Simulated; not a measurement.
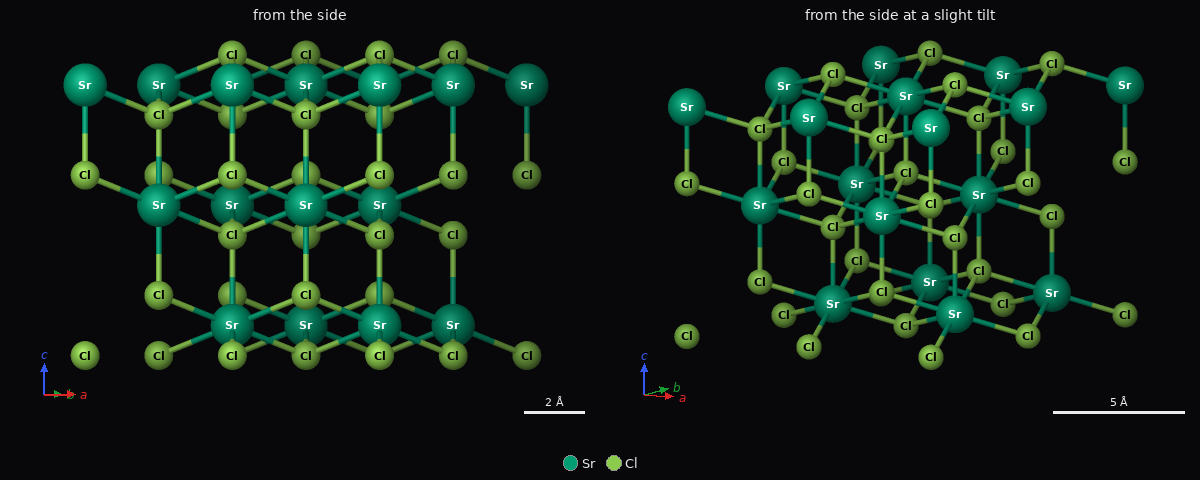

A ball-and-stick picture of a periodic slab, seen from the side and from the side at a slight tilt. The surface normal points up in side views; the vacuum is left out. 2×2 cells are drawn in the plane, with atoms at the edges repeated.

The cell holds 3 Sr, 6 Cl.

What is exposed at the top and at the bottom?

The top face ends in Cl, the bottom face in Cl. The two faces are alike.

What is its extent along the surface normal?

About 10 Å from the lowest to the highest atom.

What is the stacking of atomic planes, top to bottom?

Nine planes: Cl / Sr / Cl / Cl / Sr / Cl / Cl / Sr / Cl.

Its origin is a structure as deposited in the Crystallography Open Database. The crystal was then opened or pressed together across a cut. It was the input of a calculation with the program.

Run time: the LDA single point behind this (9 atoms in its input) took 11 s of wall time on 2 threads (processor not recorded). The program was a development build.
